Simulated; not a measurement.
Crystal: GeTe, the input geometry of an electronic-structure calculation (not necessarily at equilibrium).

```cif
data_structure
_symmetry_space_group_name_H-M 'P 1'
_symmetry_Int_Tables_number 1
_cell_length_a 4.1890
_cell_length_b 4.1890
_cell_length_c 11.0371
_cell_angle_alpha 90.000
_cell_angle_beta 90.000
_cell_angle_gamma 120.000
_cell_volume 167.73
loop_
_atom_site_label
_atom_site_type_symbol
_atom_site_fract_x
_atom_site_fract_y
_atom_site_fract_z
_atom_site_occupancy
Ge1 Ge 0.66667 0.33333 0.32556 1
Te1 Te 0.33333 0.66667 0.19544 1
Ge2 Ge 0.33333 0.66667 0.65889 1
Te2 Te 0.00000 0.00000 0.52878 1
Ge3 Ge 0.00000 0.00000 0.99222 1
Te3 Te 0.66667 0.33333 0.86211 1
```

> What does its first Brillouin zone look like, and which path through it is standard?

It has a rhombohedral lattice (hR; extended symbol hR1). The zone is a truncated octahedron in its combinatorial type: 14 faces (6 with 4 edges, 8 with 6 edges), 36 edges, 24 vertices. Path: Γ–T–H₂ | H₀–L–Γ–S₀ | S₂–F–Γ.

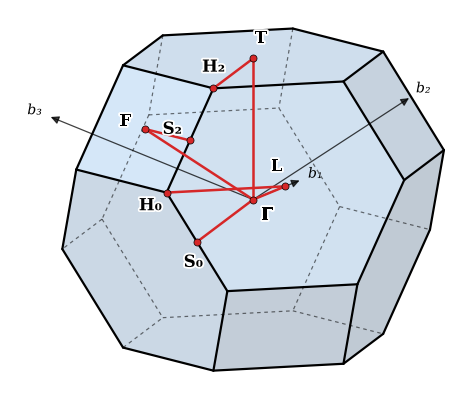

Labels and path follow the convention of Hinuma et al. (2017), as computed by seekpath; the arrows show the directions of the reciprocal primitive vectors b₁, b₂, b₃, in which coordinates are given; lengths include the factor 2π.

```tsv
point	k₁	k₂	k₃	length of k (1/Å)
Γ	0	0	0	0.000
T	1/2	1/2	1/2	0.854
L	1/2	0	0	0.912
F	1/2	0	1/2	1.036
S₀	0.369	−0.369	0	1.108
S₂	0.631	0	0.369	1.108
H₀	1/2	−0.239	0.239	1.159
H₂	0.761	0.239	1/2	1.159
```

Cost: the run behind this (2 atoms in its input) took 20 min on 4 threads of Intel Xeon Platinum 8259CL (Skylake/Cascade Lake), with a peak memory of 1.7 GiB. The command was `dft run input.yaml --threads 4 --pin off --max-ram 8192MiB --backend cpu --events-out ev --progress --plain --runs-dir out`. The host was shared, so the time is rough. The program was a development build.
